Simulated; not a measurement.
System: AlCu, space group Pm-3m (No. 221).

The given structure:
```yaml
crystal:
  lattice:
    - [2.99751, 0.00000, 0.00000]
    - [0.00000, 2.99751, 0.00000]
    - [0.00000, 0.00000, 2.99751]
  atoms:
    - { symbol: Al, position: [0.00000, 0.00000, 0.00000] }
    - { symbol: Cu, position: [0.50000, 0.50000, 0.50000] }
```

Calculation: all atoms of one element of a crystal moved along a line, all else fixed, by plane-wave density functional theory with PAW datasets, free energies less that of the undisturbed cell; scalar-relativistic. Level: PBEsol, no spin polarisation.

| setting | value |
| --- | --- |
| wave cutoff | 420 eV |
| k mesh | 16×16×16 |
| occupations | Gaussian |
| smearing width | 0.15 eV |
| k shift | (0, 0, 0) (mesh steps) |
| start | as given |
| moved element | Cu |
| direction | (0, 0, 1) (Cartesian unit vector) |

The points at displacement −0.375, −0.125, 0.25 and 0.5 follow from computed ones by symmetry.

Predict the energy change and force along the direction (sum over moved atoms) against displacement. The displacement takes the values −0.5000, −0.3750, −0.2500, −0.1250, 0.0000, 0.0625, 0.1250, 0.1875, 0.2500, 0.3125, 0.3750, 0.4375, 0.5000 Å.

The energy rises on both sides of the starting structure, which is therefore the lowest of these points. The energy change is 0.4608 eV/cell at displacement −0.5000 Å and 0.4608 eV/cell at 0.5000 Å; the lowest computed point is at displacement 0.0000 Å (0.0000 eV/cell). The force along the direction (sum over moved atoms) falls from 1.82 eV/Å at displacement −0.5000 Å to −1.82 eV/Å at 0.5000 Å, and changes sign near 0.00 Å. The harmonic force constant k (E = k x²/2 near the start) is 3.69 eV/Å².

```tsv
displacement (Å)	energy change (eV/cell)	force along the direction (sum over moved atoms) (eV/Å)
-0.5000	0.4608	1.82
-0.3750	0.2600	1.38
-0.2500	0.1155	0.93
-0.1250	0.0288	0.46
0.0000	0.0000	0.00
0.0625	0.0072	-0.23
0.1250	0.0288	-0.46
0.1875	0.0649	-0.69
0.2500	0.1155	-0.93
0.3125	0.1805	-1.16
0.3750	0.2600	-1.38
0.4375	0.3535	-1.61
0.5000	0.4608	-1.82
```

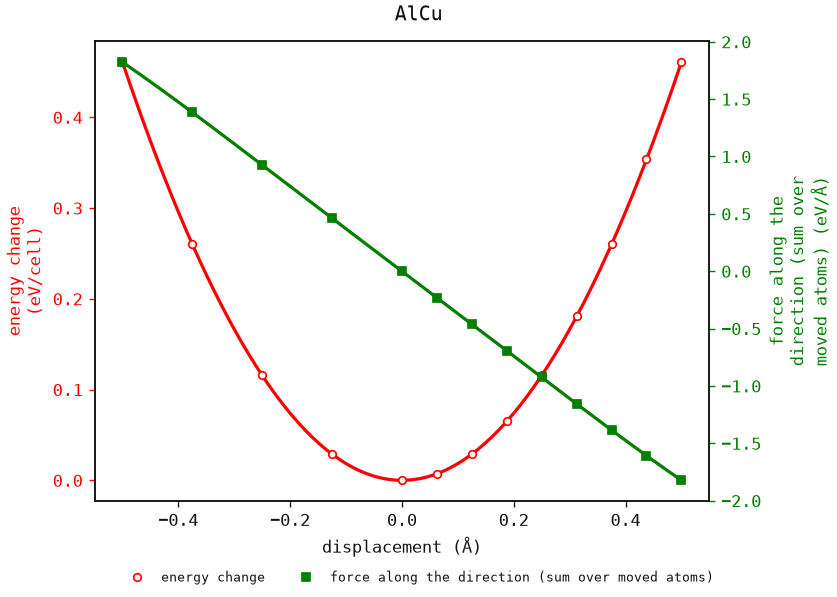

Note: reference crystal is not relaxed.

Run times: 9 of the runs behind this (PBEsol single point; inputs of 2 atoms) took 7.9 to 38 s of wall time each (median 28 s), on one thread of AMD EPYC 7R43 (Zen 3) or Intel Xeon at 2.5 GHz (Skylake/Cascade Lake). Launch command: `dft run input.yaml --threads 1 --pin off --max-ram 2560MiB --backend cpu --events-out ev --progress --plain --runs-dir out`. The hosts were shared, and the program was a development build.
